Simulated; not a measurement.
## Geometry relaxation of AlGaN₂ (part 2 of 2)

Continued. System: AlGaN₂ (P3m1, 4 atoms in the cell). Method: DFT, PBEsol, plane waves, PAW, no spin polarisation; cutoff 420 eV, 12×12×6 k-mesh, Gaussian smearing of 0.02 eV. The structure derives from a Materials Project entry. Some settings of this run were made unusual or wrong on purpose.

Geometry of the input (Å; fractional positions):
```
2.2027  0.0000  0.0000
-1.1013  1.9076  0.0000
0.0000  0.0000  3.4248
Al 0.0000  0.0000  1.0015
Ga 0.6667  0.3333  0.4992
N  0.6667  0.3333  0.1106
N  0.0000  0.0000  0.6252
```

**What the program printed, continued**
```
relax step   8: F+E_penalty+E_count = -4963.74623526 eV  Δ(F+E_penalty+E_count) = -1.760e0 eV  max|allowed force component| = 1.426e0 eV/Å  Δτ_max = 0.1429 Å  (7 SCF iters, dr2 threshold 1.00e-4 eV, accepted)
SCF iter   1: F=—  HF=-4963.752146 eV  |F-HF|=—  |Δ(HF+E_count)|=         —  Δρ=2.47e-3  dr2=7.03e-4  ethr=2.75e-5  ⟨swp⟩=5.1  Hψ=6201  notcnv=0  defer=7
preconditioner: auto → none  [insulator: Δε(μ)=0.030 eV  Ē_g=24.328 eV  σ=0.020 eV  W_gap=0.54  n_scr=2 (ndim 8)  ℏωp=49.9 eV  f_vac=0.000  D(μ)=0.88/eV (n_scr^D=8)  ε∞_Penn≈5.2]
SCF iter   2: F=—  HF=-4963.752026 eV  |F-HF|=—  |Δ(HF+E_count)|=   1.19e-4  Δρ=8.28e-4  dr2=5.85e-5  ethr=2.70e-6  ⟨swp⟩=3.1  Hψ=4415  notcnv=0  defer=5
SCF iter   3: F=—  HF=-4963.752006 eV  |F-HF|=—  |Δ(HF+E_count)|=   2.08e-5  Δρ=3.45e-4  dr2=9.62e-6  ethr=2.25e-7  ⟨swp⟩=2.8  Hψ=3354  notcnv=0  defer=5
iter 4 did not close the SCF: its close was put off for the readings that it lacked (scf_convergence_deferred on its scf_iter line)
SCF iter   4: F=-4963.752002 eV  HF=-4963.752003 eV  |F-HF|=1.98e-7  |Δ(HF+E_count)|=   3.06e-6  Δρ=6.75e-5  dr2=2.05e-7  ethr=3.70e-8  ⟨swp⟩=3.0  Hψ=3533  notcnv=0  defer=5
iter 5 did not close the SCF: its close was put off for the readings that it lacked (scf_convergence_deferred on its scf_iter line)
SCF iter   5: F=-4963.752003 eV  HF=-4963.752003 eV  |F-HF|=2.87e-8  |Δ(HF+E_count)|=   3.05e-9  Δρ=3.00e-5  dr2=5.30e-8  ethr=7.88e-10  ⟨swp⟩=3.3  Hψ=3887  notcnv=0  defer=5
SCF iter   6: F=-4963.752003 eV  HF=-4963.752003 eV  |F-HF|=1.53e-9  |Δ(HF+E_count)|=   7.51e-9  Δρ=4.27e-6  dr2=1.52e-9  ethr=2.04e-10  ⟨swp⟩=7.8  Hψ=10006  notcnv=0
SCF 9 converged in 6 iterations: F = -4963.752003 eV  dr2 = 1.52e-9
  greatest PAW one-centre occupation: 1.353 electrons in one spin orbital (limit 2), on the Al atom at site 0 (counted from 0), in its partial waves of l = 2
relax step   9: F+E_penalty+E_count = -4963.75200260 eV  Δ(F+E_penalty+E_count) = -5.767e-3 eV  max|allowed force component| = 9.473e-1 eV/Å  Δτ_max = 0.0027 Å  (6 SCF iters, dr2 threshold 1.00e-4 eV, accepted)
SCF iter   1: F=—  HF=-4963.766193 eV  |F-HF|=—  |Δ(HF+E_count)|=         —  Δρ=9.69e-3  dr2=1.51e-2  ethr=3.66e-4  ⟨swp⟩=6.2  Hψ=6219  notcnv=0  defer=13
preconditioner: auto → none  [insulator: Δε(μ)=0.078 eV  Ē_g=24.311 eV  σ=0.020 eV  W_gap=0.92  n_scr=2 (ndim 8)  ℏωp=49.9 eV  f_vac=0.000  D(μ)=0.30/eV (n_scr^D=2)  ε∞_Penn≈5.2]
SCF iter   2: F=—  HF=-4963.762070 eV  |F-HF|=—  |Δ(HF+E_count)|=   4.12e-3  Δρ=3.19e-3  dr2=8.99e-4  ethr=5.79e-5  ⟨swp⟩=3.8  Hψ=4048  notcnv=0  defer=5
SCF iter   3: F=—  HF=-4963.761755 eV  |F-HF|=—  |Δ(HF+E_count)|=   3.15e-4  Δρ=1.30e-3  dr2=1.28e-4  ethr=3.46e-6  ⟨swp⟩=3.4  Hψ=3869  notcnv=0  defer=5
SCF iter   4: F=—  HF=-4963.761732 eV  |F-HF|=—  |Δ(HF+E_count)|=   2.35e-5  Δρ=6.02e-4  dr2=2.82e-5  ethr=4.93e-7  ⟨swp⟩=2.8  Hψ=3423  notcnv=0  defer=5
SCF iter   5: F=—  HF=-4963.761722 eV  |F-HF|=—  |Δ(HF+E_count)|=   9.66e-6  Δρ=1.50e-4  dr2=1.26e-6  ethr=1.08e-7  ⟨swp⟩=2.4  Hψ=3081  notcnv=0  defer=5
SCF iter   6: F=-4963.761722 eV  HF=-4963.761722 eV  |F-HF|=1.15e-8  |Δ(HF+E_count)|=   4.57e-7  Δρ=2.36e-5  dr2=3.38e-8  ethr=4.86e-9  ⟨swp⟩=12.1  Hψ=10845  notcnv=0
SCF 10 converged in 6 iterations: F = -4963.761722 eV  dr2 = 3.38e-8
  greatest PAW one-centre occupation: 1.334 electrons in one spin orbital (limit 2), on the Al atom at site 0 (counted from 0), in its partial waves of l = 2
relax step  10: F+E_penalty+E_count = -4963.76172229 eV  Δ(F+E_penalty+E_count) = -9.720e-3 eV  max|allowed force component| = 1.668e-1 eV/Å  Δτ_max = 0.0108 Å  (6 SCF iters, dr2 threshold 5.61e-5 eV, accepted)
SCF iter   1: F=—  HF=-4963.761766 eV  |F-HF|=—  |Δ(HF+E_count)|=         —  Δρ=7.85e-4  dr2=4.44e-5  ethr=6.59e-6  ⟨swp⟩=4.3  Hψ=5344  notcnv=0  defer=6
preconditioner: auto → none  [insulator: Δε(μ)=0.083 eV  Ē_g=24.302 eV  σ=0.020 eV  W_gap=0.92  n_scr=2 (ndim 8)  ℏωp=49.9 eV  f_vac=0.000  D(μ)=0.30/eV (n_scr^D=2)  ε∞_Penn≈5.2]
SCF iter   2: F=—  HF=-4963.761849 eV  |F-HF|=—  |Δ(HF+E_count)|=   8.26e-5  Δρ=3.02e-4  dr2=4.98e-6  ethr=1.71e-7  ⟨swp⟩=3.2  Hψ=3839  notcnv=0  defer=6
iter 3 did not close the SCF: its close was put off for the readings that it lacked (scf_convergence_deferred on its scf_iter line)
SCF iter   3: F=-4963.761846 eV  HF=-4963.761848 eV  |F-HF|=1.43e-6  |Δ(HF+E_count)|=   9.60e-7  Δρ=9.20e-5  dr2=9.59e-7  ethr=1.92e-8  ⟨swp⟩=2.9  Hψ=3433  notcnv=0  defer=5
iter 4 did not close the SCF: its close was put off for the readings that it lacked (scf_convergence_deferred on its scf_iter line)
SCF iter   4: F=-4963.761847 eV  HF=-4963.761847 eV  |F-HF|=1.64e-8  |Δ(HF+E_count)|=   4.07e-7  Δρ=3.05e-5  dr2=4.20e-8  ethr=3.69e-9  ⟨swp⟩=3.1  Hψ=3586  notcnv=0  defer=5
iter 5 did not close the SCF: its close was put off for the readings that it lacked (scf_convergence_deferred on its scf_iter line)
SCF iter   5: F=-4963.761847 eV  HF=-4963.761847 eV  |F-HF|=5.58e-10  |Δ(HF+E_count)|=   2.07e-9  Δρ=3.82e-6  dr2=8.33e-10  ethr=1.62e-10  ⟨swp⟩=3.2  Hψ=3636  notcnv=0  defer=5
SCF iter   6: F=-4963.761847 eV  HF=-4963.761847 eV  |F-HF|=2.18e-11  |Δ(HF+E_count)|=  1.44e-10  Δρ=6.34e-7  dr2=3.32e-11  ethr=3.20e-12  ⟨swp⟩=4.9  Hψ=8049  notcnv=0
SCF 11 converged in 6 iterations: F = -4963.761847 eV  dr2 = 3.32e-11
  greatest PAW one-centre occupation: 1.332 electrons in one spin orbital (limit 2), on the Al atom at site 0 (counted from 0), in its partial waves of l = 2
relax step  11: F+E_penalty+E_count = -4963.76184727 eV  Δ(F+E_penalty+E_count) = -1.250e-4 eV  max|allowed force component| = 1.722e-2 eV/Å  Δτ_max = 0.0013 Å  (6 SCF iters, dr2 threshold 1.74e-6 eV, accepted)
SCF iter   1: F=—  HF=-4963.761750 eV  |F-HF|=—  |Δ(HF+E_count)|=         —  Δρ=1.14e-4  dr2=1.49e-6  ethr=2.99e-8  ⟨swp⟩=3.1  Hψ=4829  notcnv=0
preconditioner: auto → none  [insulator: Δε(μ)=0.081 eV  Ē_g=24.302 eV  σ=0.020 eV  W_gap=0.92  n_scr=2 (ndim 8)  ℏωp=49.9 eV  f_vac=0.000  D(μ)=0.30/eV (n_scr^D=2)  ε∞_Penn≈5.2]
SCF iter   2: F=—  HF=-4963.761849 eV  |F-HF|=—  |Δ(HF+E_count)|=   9.95e-5  Δρ=4.20e-5  dr2=1.14e-7  ethr=5.73e-9  ⟨swp⟩=2.8  Hψ=4059  notcnv=0
iter 3 did not close the SCF: its close was put off for the readings that it lacked (scf_convergence_deferred on its scf_iter line)
SCF iter   3: F=-4963.761849 eV  HF=-4963.761849 eV  |F-HF|=2.42e-8  |Δ(HF+E_count)|=   4.13e-8  Δρ=1.70e-5  dr2=2.43e-8  ethr=4.39e-10  ⟨swp⟩=3.2  Hψ=3489  notcnv=0
iter 4 did not close the SCF: its close was put off for the readings that it lacked (scf_convergence_deferred on its scf_iter line)
SCF iter   4: F=-4963.761849 eV  HF=-4963.761849 eV  |F-HF|=6.84e-10  |Δ(HF+E_count)|=   7.36e-9  Δρ=4.27e-6  dr2=7.35e-10  ethr=9.35e-11  ⟨swp⟩=2.9  Hψ=3478  notcnv=0
iter 5 did not close the SCF: its close was put off for the readings that it lacked (scf_convergence_deferred on its scf_iter line)
SCF iter   5: F=-4963.761849 eV  HF=-4963.761849 eV  |F-HF|=4.73e-11  |Δ(HF+E_count)|=  5.09e-11  Δρ=1.15e-6  dr2=6.86e-11  ethr=2.83e-12  ⟨swp⟩=3.1  Hψ=3645  notcnv=0
SCF iter   6: F=-4963.761849 eV  HF=-4963.761849 eV  |F-HF|=5.46e-12  |Δ(HF+E_count)|=  1.82e-12  Δρ=2.75e-7  dr2=6.96e-12  ethr=1.00e-12  ⟨swp⟩=6.2  Hψ=8491  notcnv=0
SCF 12 converged in 6 iterations: F = -4963.761849 eV  dr2 = 6.96e-12
relax step  12: F+E_penalty+E_count = -4963.76184919 eV  Δ(F+E_penalty+E_count) = -1.913e-6 eV  max|allowed force component| = 6.113e-4 eV/Å  Δτ_max = 0.0002 Å  (6 SCF iters, accepted)
```

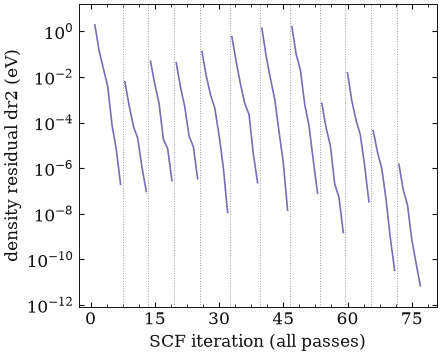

Fig. 1: Convergence of the self-consistent field: density residual dr2 against the SCF iteration. The dotted lines part the SCF passes of the relaxation: geometry steps, rejected trials and re-solves on a re-selected basis. The 12 passes take 6 to 7 iterations each, 77 in all.

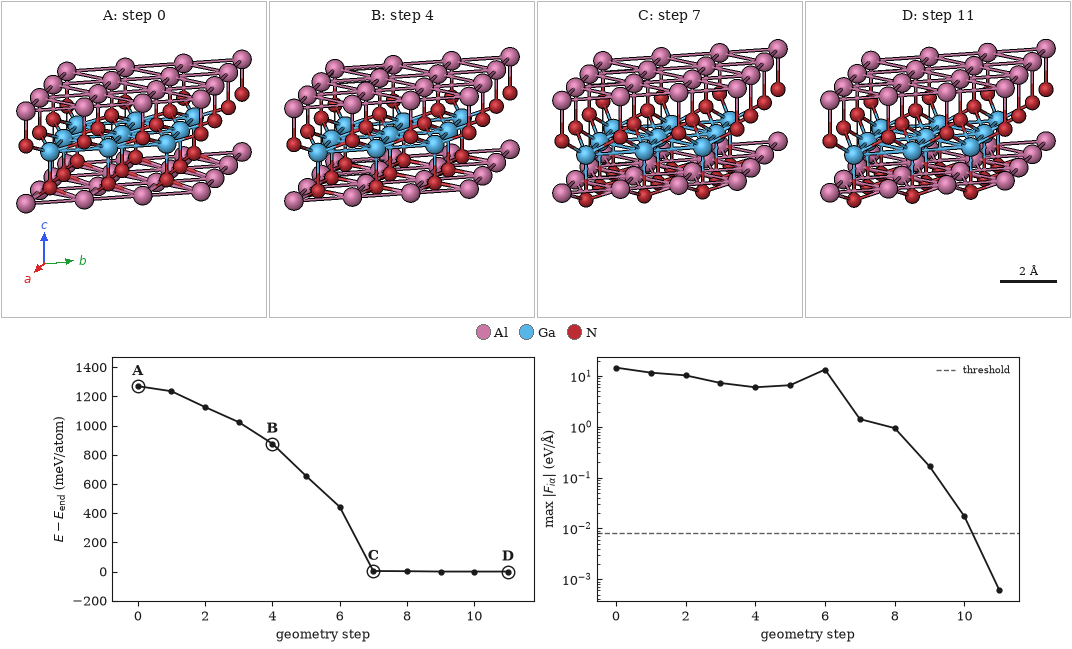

Fig. 2: Frames of the relaxation (ball-and-stick view of the cell of the calculation, repeated 3 × 3 × 1, seen slightly off an axis) above the curves, on which the letters mark them (the first geometry is step 0 here and step 1 in the log).

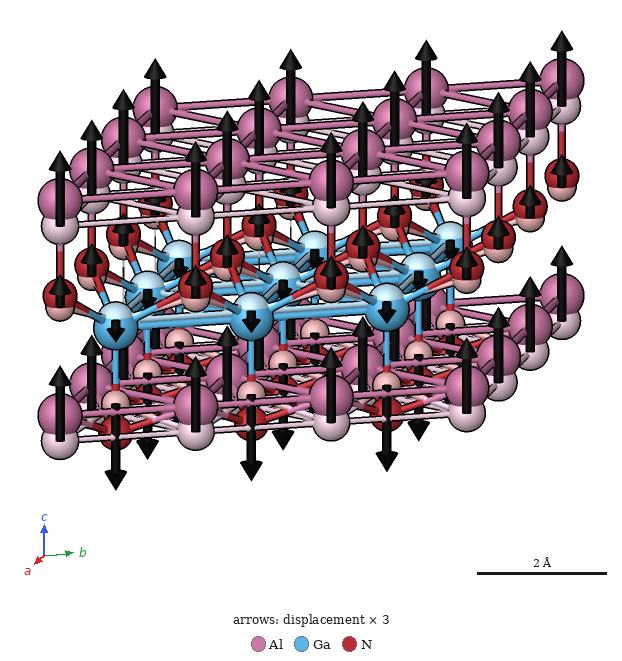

Fig. 3: Start (faint) and end (solid) with the displacements as black arrows, magnified 3 times (ball-and-stick view of the cell of the calculation, repeated 3 × 3 × 1, seen slightly off an axis). Over 11 geometry steps the energy falls by 1271 meV per atom. The largest force component goes from 15 to 0.00061 eV/Å. N3 moves most: 0.46 Å. By element the largest moves are N 0.46 Å, Al 0.40 Å, Ga 0.12 Å. The lattice vectors keep their values. Among the contacts that change: N3–N4 2.093 → 1.634 Å, Ga2–N3 2.094 → 1.749 Å, Al1–N4 1.289 → 1.516 Å, Ga2–N4 1.343 → 1.463 Å. New near contacts form: N3–N4 (2.09 → 1.63 Å). Among the angles that change: Al1–N3–Ga2 106.4° → 68.9°, Ga2–N4–Ga2 110.2° → 97.6°, Al1–N4–Ga2 108.7° → 119.7°. The space group stays P3m1 (No. 156). (Atoms are counted from 1 in the order of the input.)

```
SCF converged after 6 iterations
Free energy (F): -4963.761849 eV
Harris-Foulkes:  -4963.761849 eV  (|F-HF|=5.46e-12)
Internal energy: -4963.761789 eV  (E = F + TS)
E sigma→0 (E₀):  -4963.761819 eV
Entropy (-TS):   -0.000060 eV (-0.015 meV/atom)
Fermi energy:    37.113708 eV
--- Per-component energies (eV) ---
  E_band       = 539.235037
  E_kinetic    = 559.001047
  E_local      = -1331.324136  (includes V_loc(G=0)·N_el)
  E_nonlocal   = 580.826649
  E_hartree    = 743.167423
  E_xc         = -272.392696
  E_vxc        = -295.749590  (∫ρ·V_xc dr)
  E_paw        = -2662.661083  (= ΣΔE_a)
  E_vpaw       = -459.853777  (= ΣTr[D̂ρ^β])
  E_aug_tail   = 0.000089  (compensation charges beyond the density's cutoff)
  E_ewald      = -2581.317397
  E_core_change = 0.938314  (= ΣΔE_core)
  E_smearing   = -0.000060  (= −TS)
  E_closure    = 0.000000  (closes the sum)
  Σ components = -4963.761849   (vs F -4963.761849, Δ=0.00e0)
--- Forces (eV/Å), atoms counted from 1 ---
  atom   1  Al     0.00000000    -0.00000000     0.00060266
  atom   2  Ga     0.00000000    -0.00000000    -0.00000149
  atom   3  N     -0.00000000     0.00000000    -0.00059153
  atom   4  N     -0.00000000     0.00000000    -0.00004413
  max |Σ_I F_I| component: 3.45e-5 eV/Å
--- Stress (GPa, compression-positive) ---
     1643.321003       0.000000      -0.000000
        0.000000    1643.321003       0.000000
       -0.000000       0.000000    1613.856098
  P = ⅓ Tr σ = 1633.4994 GPa (16334.994 kbar)
--- Band table (eV; the first three rows and the last of 100) ---
  k-point 0: bands = ["4.5289", "10.7658", "14.2525", "14.2525", "15.7595", "15.7595", "16.1697", "20.6752", "29.5046", "29.5046", "35.4007", "35.4007", "37.4215", "39.7956", "46.3369", "50.9886", "52.0541"]
  k-point 1: bands = ["4.7819", "10.5959", "14.2433", "14.2433", "14.9185", "15.7406", "15.7406", "22.4104", "29.7231", "29.7231", "35.1970", "35.1970", "35.9566", "40.5174", "46.4559", "50.8068", "51.7685"]
  k-point 2: bands = ["5.4166", "10.0108", "13.4766", "14.2248", "14.2248", "15.7037", "15.7037", "25.3666", "30.2200", "30.2200", "33.3709", "34.7292", "34.7292", "41.2694", "46.5474", "50.5071", "51.3112"]
  k-point 99: bands = ["10.3953", "13.2298", "14.3046", "14.4379", "14.9316", "15.1686", "20.3389", "21.5862", "21.8220", "24.0436", "24.5725", "35.8913", "36.5589", "40.7039", "42.5397", "44.7849", "47.7999"]
--- Relaxed structure (12 steps of the walk, 12 accepted, 0 SCFs on fresh bases) ---
  F+E_penalty+E_count = -4963.76184919 eV   max|allowed force component| = 6.113e-4 eV/Å
  atoms:
    - { symbol: Al, position: [-4.1277996472596135e-17, -7.1133796793143436e-34, 1.1189792655286555] }
    - { symbol: Ga, position: [0.6666666666666666, 0.3333333333333333, 0.46506339042196787] }
    - { symbol: N, position: [0.6666666666666666, 0.3333333333333333, -0.02410476430262674] }
    - { symbol: N, position: [-3.365442549834873e-17, 9.634810510015676e-34, 0.6764621182520038] }
```

**Trajectory as extended XYZ (Å, eV, eV/Å), 12 frames, from step=1 to step=12**
```
4
Lattice="2.2027 0.0000 0.0000 -1.1013 1.9076 0.0000 0.0000 0.0000 3.4248" Properties=species:S:1:pos:R:3:forces:R:3 step=1 energy=-4958.67953
Al    0.0000    0.0000    3.4298    0.0000   0.0000  10.1938
Ga    1.1013    0.6359    1.7095    0.0000   0.0000   3.0773
N     1.1013    0.6359    0.3786    0.0000   0.0000 -14.7199
N     0.0000    0.0000    2.1412    0.0000   0.0000   1.4487
4
Lattice="2.2027 0.0000 0.0000 -1.1013 1.9076 0.0000 0.0000 0.0000 3.4248" Properties=species:S:1:pos:R:3:forces:R:3 step=2 energy=-4958.81859
Al    0.0000    0.0000    3.4303    0.0000   0.0000  11.2199
Ga    1.1013    0.6359    1.7138    0.0000   0.0000   0.3121
N     1.1013    0.6359    0.3693    0.0000   0.0000 -11.7260
N     0.0000    0.0000    2.1456    0.0000   0.0000   0.1934
4
Lattice="2.2027 0.0000 0.0000 -1.1013 1.9076 0.0000 0.0000 0.0000 3.4248" Properties=species:S:1:pos:R:3:forces:R:3 step=3 energy=-4959.25270
Al    0.0000    0.0000    3.4477    0.0000   0.0000  10.3642
Ga    1.1013    0.6359    1.7198    0.0000   0.0000  -6.1095
N     1.1013    0.6359    0.3354    0.0000   0.0000  -4.1762
N     0.0000    0.0000    2.1562    0.0000   0.0000  -0.0775
4
Lattice="2.2027 0.0000 0.0000 -1.1013 1.9076 0.0000 0.0000 0.0000 3.4248" Properties=species:S:1:pos:R:3:forces:R:3 step=4 energy=-4959.66514
Al    0.0000    0.0000    3.4798    0.0000   0.0000   5.9261
Ga    1.1013    0.6359    1.7106    0.0000   0.0000  -7.3376
N     1.1013    0.6359    0.3070    0.0000   0.0000  -1.9813
N     0.0000    0.0000    2.1617    0.0000   0.0000   3.3941
4
Lattice="2.2027 0.0000 0.0000 -1.1013 1.9076 0.0000 0.0000 0.0000 3.4248" Properties=species:S:1:pos:R:3:forces:R:3 step=5 energy=-4960.25649
Al    0.0000    0.0000    3.5272    0.0000   0.0000   4.0477
Ga    1.1013    0.6359    1.6821    0.0000   0.0000  -6.0385
N     1.1013    0.6359    0.2622    0.0000   0.0000  -1.6998
N     0.0000    0.0000    2.1876    0.0000   0.0000   3.6903
4
Lattice="2.2027 0.0000 0.0000 -1.1013 1.9076 0.0000 0.0000 0.0000 3.4248" Properties=species:S:1:pos:R:3:forces:R:3 step=6 energy=-4961.13950
Al    0.0000    0.0000    3.6090    0.0000   0.0000   6.6327
Ga    1.1013    0.6359    1.6163    0.0000   0.0000   2.4708
N     1.1013    0.6359    0.1805    0.0000   0.0000  -5.8991
N     0.0000    0.0000    2.2532    0.0000   0.0000  -3.2043
4
Lattice="2.2027 0.0000 0.0000 -1.1013 1.9076 0.0000 0.0000 0.0000 3.4248" Properties=species:S:1:pos:R:3:forces:R:3 step=7 energy=-4961.98605
Al    0.0000    0.0000    3.7154    0.0000   0.0000   7.6271
Ga    1.1013    0.6359    1.5499    0.0000   0.0000  13.4673
N     1.1013    0.6359    0.0731    0.0000   0.0000 -11.5229
N     0.0000    0.0000    2.3207    0.0000   0.0000  -9.5715
4
Lattice="2.2027 0.0000 0.0000 -1.1013 1.9076 0.0000 0.0000 0.0000 3.4248" Properties=species:S:1:pos:R:3:forces:R:3 step=8 energy=-4963.74623
Al    0.0000    0.0000    3.8205    0.0000   0.0000   1.4263
Ga    1.1013    0.6359    1.5906    0.0000   0.0000   0.4023
N     1.1013    0.6359   -0.0698    0.0000   0.0000  -0.9646
N     0.0000    0.0000    2.3179    0.0000   0.0000  -0.8646
4
Lattice="2.2027 0.0000 0.0000 -1.1013 1.9076 0.0000 0.0000 0.0000 3.4248" Properties=species:S:1:pos:R:3:forces:R:3 step=9 energy=-4963.75200
Al    0.0000    0.0000    3.8232    0.0000   0.0000   0.9473
Ga    1.1013    0.6359    1.5911    0.0000   0.0000   0.3217
N     1.1013    0.6359   -0.0707    0.0000   0.0000  -0.9085
N     0.0000    0.0000    2.3155    0.0000   0.0000  -0.3604
4
Lattice="2.2027 0.0000 0.0000 -1.1013 1.9076 0.0000 0.0000 0.0000 3.4248" Properties=species:S:1:pos:R:3:forces:R:3 step=10 energy=-4963.76172
Al    0.0000    0.0000    3.8321    0.0000   0.0000  -0.0479
Ga    1.1013    0.6359    1.5921    0.0000   0.0000   0.1669
N     1.1013    0.6359   -0.0815    0.0000   0.0000  -0.1321
N     0.0000    0.0000    2.3164    0.0000   0.0000   0.0134
4
Lattice="2.2027 0.0000 0.0000 -1.1013 1.9076 0.0000 0.0000 0.0000 3.4248" Properties=species:S:1:pos:R:3:forces:R:3 step=11 energy=-4963.76185
Al    0.0000    0.0000    3.8323    0.0000   0.0000  -0.0018
Ga    1.1013    0.6359    1.5928    0.0000   0.0000  -0.0146
N     1.1013    0.6359   -0.0827    0.0000   0.0000   0.0172
N     0.0000    0.0000    2.3168    0.0000   0.0000  -0.0009
4
Lattice="2.2027 0.0000 0.0000 -1.1013 1.9076 0.0000 0.0000 0.0000 3.4248" Properties=species:S:1:pos:R:3:forces:R:3 step=12 energy=-4963.76185
Al    0.0000    0.0000    3.8322    0.0000   0.0000   0.0006
Ga    1.1013    0.6359    1.5927    0.0000   0.0000   0.0000
N     1.1013    0.6359   -0.0826    0.0000   0.0000  -0.0006
N     0.0000    0.0000    2.3167    0.0000   0.0000   0.0000
```

Cost: the run behind this (4 atoms in its input) needed 57 s of wall time on one thread of Arm Neoverse V2, with a peak memory of 0.32 GiB. Launch command: `dft run input.yaml --threads 1 --pin off --max-ram 2560MiB --backend cpu --events-out ev --progress --plain --runs-dir out`. The host was shared, so the time is rough. The program was a development build.
